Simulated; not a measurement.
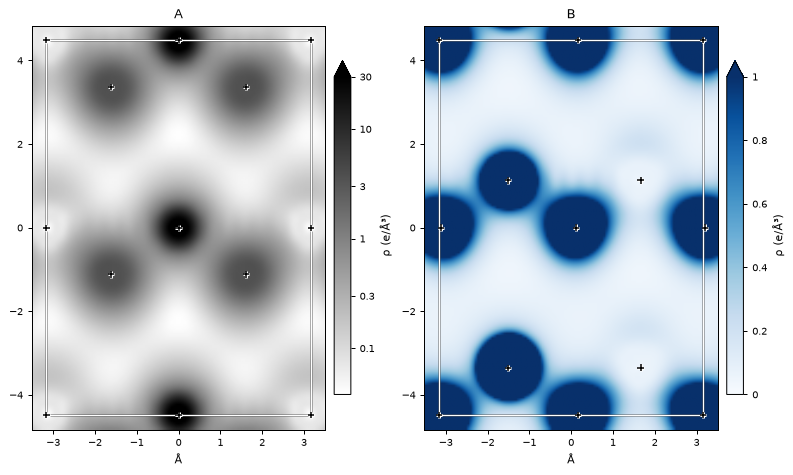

The valence electron density of 2 systems, each on a plane through atoms (crosses mark nuclei in the plane).

Computed with DFT PBE, scalar-relativistic, plane waves, PAW.

System 1: Al4CrGa3N8 (cell charge −1, with a compensating background) (cell with a defect), the (011) plane of the calculation cell. Spin-polarised.

```
Al Cr Ga N
1.0
     3.16827    3.16827   -4.46314
    -3.16827    3.16827    4.46314
     3.16827   -3.16827    4.46314
Al Cr Ga N
4 1 3 8
Direct
  0.50042 0.50021 0.50021
  0.49958 0.99979 0.99979
  0.00000 0.99979 0.50021
  0.00000 0.50021 0.99979
  0.50000 0.50000 0.00000
  0.50000 0.00000 0.50000
  0.00000 0.00547 0.00547
  0.00000 0.49453 0.49453
  0.24784 0.36347 0.61131
  0.24845 0.87085 0.11930
  0.75155 0.87085 0.62240
  0.75216 0.36347 0.11563
  0.75155 0.38070 0.62915
  0.75216 0.88869 0.13653
  0.24845 0.87760 0.62915
  0.24784 0.38437 0.13653
```

System 2: AlGaN2, the (011) plane of the calculation cell. Space group P-4m2; a cell that goes back to a database of computed crystals (as listed there, or changed since), not necessarily the ambient phase.

```
Al Ga N
1.0
     3.16827    3.16827   -4.46314
    -3.16827    3.16827    4.46314
     3.16827   -3.16827    4.46314
Al Ga N
4 4 8
Direct
  0.50000 0.50000 0.50000
  0.50000 0.00000 0.00000
  0.00000 0.00000 0.50000
  0.00000 0.50000 0.00000
  0.50000 0.50000 0.00000
  0.50000 0.00000 0.50000
  0.00000 0.00000 0.00000
  0.00000 0.50000 0.50000
  0.25000 0.36914 0.61914
  0.25000 0.86914 0.11914
  0.75000 0.86914 0.61914
  0.75000 0.36914 0.11914
  0.75000 0.38086 0.63086
  0.75000 0.88086 0.13086
  0.25000 0.88086 0.63086
  0.25000 0.38086 0.13086
```

Which map belongs to which system?

Panel A is system 2, AlGaN2: the plane holds Al, Ga and N. Al–N (1.91 Å): ρ at the midpoint is about 0.67 e/Å³. Panel B is system 1, Al4CrGa3N8: the plane holds Al, Cr, Ga and N. Al–N (1.88 Å): ρ is about 0.7 e/Å³ halfway.

Wall times with 16 atoms in the input: PBE single point, 3.3 s; PBE relaxation, 14 s. They ran on 4 threads of Arm Neoverse V1. Launch command of the longer: `dft run input.yaml --threads 4 --pin off --max-ram 10240MiB --backend cpu --events-out ev --progress --plain --runs-dir out`. Each time covers all that its run computed. The hosts were shared with other jobs. The program was a development build.
